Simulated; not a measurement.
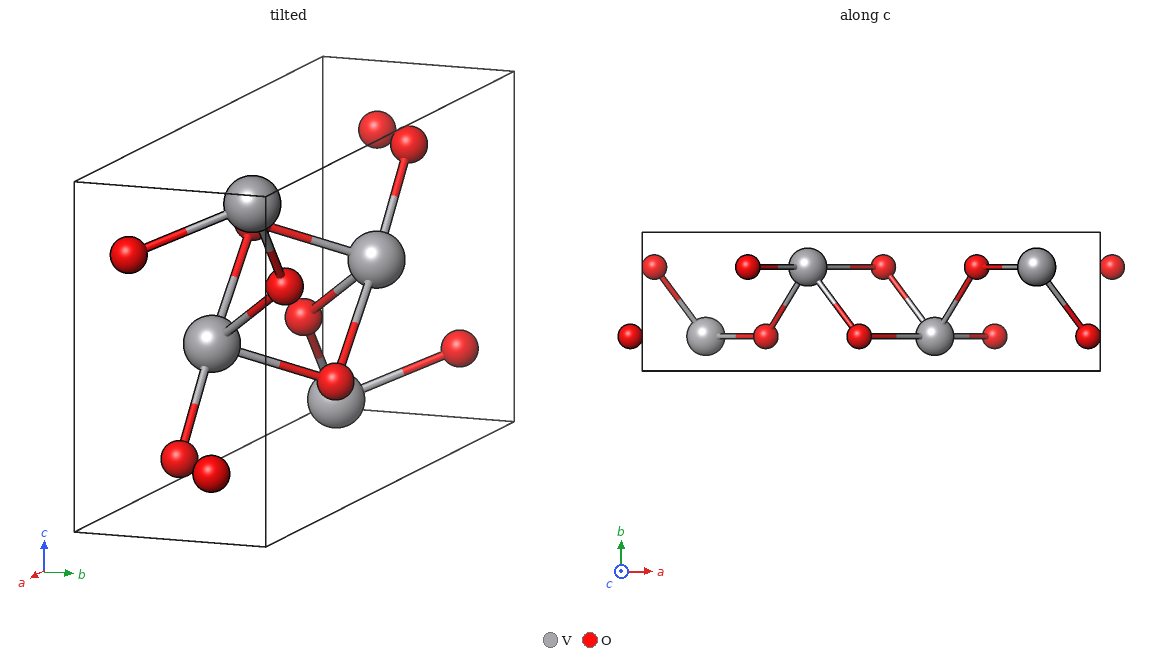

The image is a ball-and-stick drawing of a crystal, viewed slightly off an axis and along the c axis. The lines enclose the conventional unit cell; boundary atoms appear with their images. Cell: a = 9.41 Å, b = 2.85 Å, c = 4.95 Å, α = 90.00°, β = 90.00°, γ = 90.00°.

Provenance: a structure as deposited in the Crystallography Open Database. The cell was then strained or its atoms displaced on purpose. The program was used for an electronic-structure calculation on it.

> What can be read from this drawing?

The structure is one of VO2. The structure has Pnma (No. 62) symmetry and a primitive orthorhombic lattice. One cell contains 4 V, 8 O, 12 atoms in all. V is linked to six O in a distorted octahedral arrangement at about 1.9 to 2.1 Å. O is coordinated by three V at about 1.9 to 2.1 Å. Some metal-metal contacts may not be counted. The bonds build a three-dimensional framework.

Computed with an electronic-structure code, DFT PBE, scalar-relativistic, plane waves, PAW. Settings: plane waves to 420 eV, the zone sampled with 4×14×8 points, Gaussian smearing of 0.15 eV, collinear spins.

> Which atoms carry magnetic moments in this run, and how do they order?

The state reached is ferromagnetic. Sizes: V 0.8 μB; net moment 4.0 μB in the run's cell of 12 atoms.

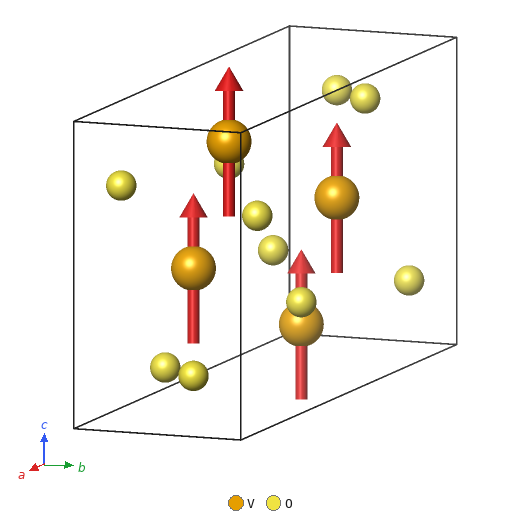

Site moments above 0.25 μB as arrows, small induced ones on non-metal atoms left out (red along the largest or up, blue against, purple across). The run's cell of 12 atoms is drawn.

> Does it come out as a metal, or with a gap?

No gap: in this calculation bands cross the Fermi level.

> Is this an equilibrium geometry for the method given?

No. The largest force is 0.22 eV/Å, on O. The pressure is -2.7 GPa, so the cell would contract. The stress isn't hydrostatic: its largest component is 4.0 GPa in size.

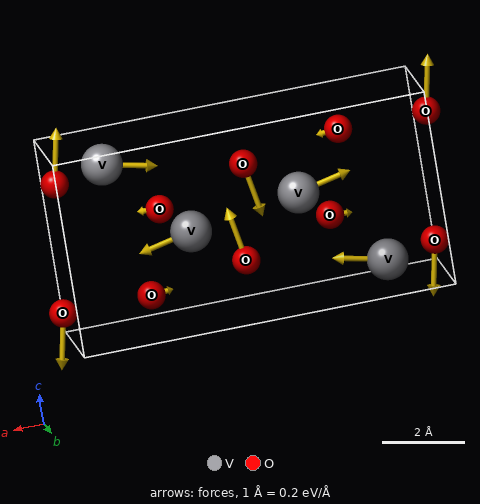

The forces as arrows. The run's cell of 12 atoms is drawn.

Run time: the PBE single point behind this (12 atoms in its input) took 1.7 min on 4 threads of Intel Xeon at 2.5 GHz (Skylake/Cascade Lake), with a peak memory of 1.6 GiB. Command: `dft run input.yaml --threads 4 --pin off --max-ram 9216MiB --backend cpu --events-out ev --progress --plain --runs-dir out`. The host was shared, so the time is rough. The program was a development build.
